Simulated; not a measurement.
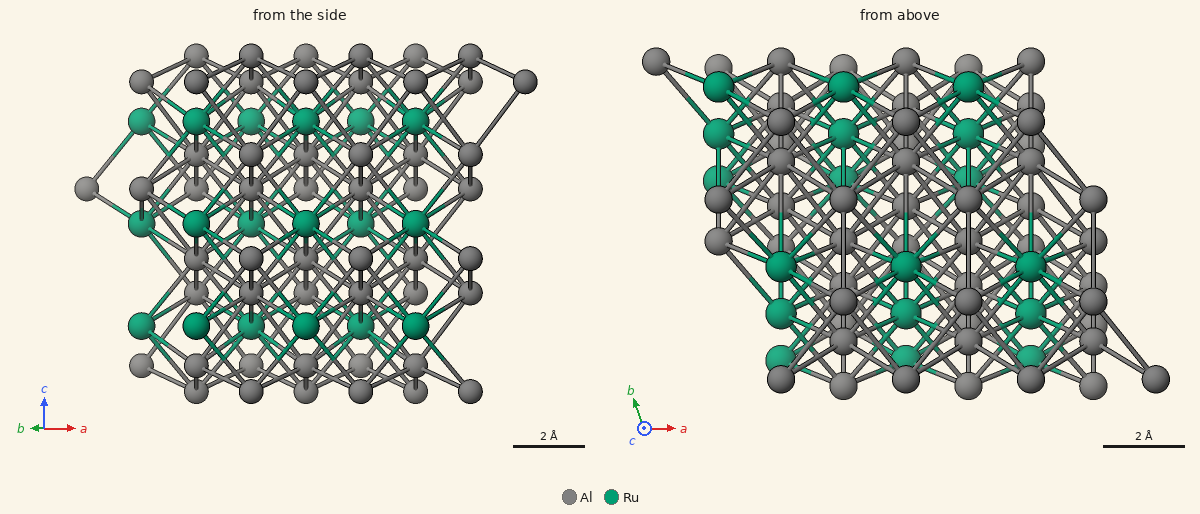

A ball-and-stick picture of a periodic slab, seen from the side and from above. The surface normal points up in side views; the vacuum is left out. 3×2 cells are drawn in the plane, with atoms at the edges repeated.

The cell holds 8 Al, 3 Ru. The slab was cut from bulk Al2Ru (I4/mmm).

How is each face terminated?

Answer. The top face ends in Al, the bottom face in Al. The two faces are alike.

Read the thickness off the scale bar.

Answer. About 10 Å from the lowest to the highest atom.

Go down through the slab and list the planes.

Answer. Eleven planes: Al / Al / Ru / Al / Al / Ru / Al / Al / Ru / Al / Al.

Name the surface by its Miller indices.

Answer. (1 0 1).

The structure was taken from a structure based on an entry of the Materials Project, from which, or from its relaxed cell, a slab was cut. The atoms were relaxed in a fixed cell with DFT PBEsol, scalar-relativistic, plane waves, PAW.

Time and hardware: the PBEsol relaxation behind this (11 atoms in its input) took 2.7 min on one thread of AMD EPYC 9R45 (Zen 5), with a peak memory of 0.92 GiB. The host was shared with other jobs. The program was a development build.
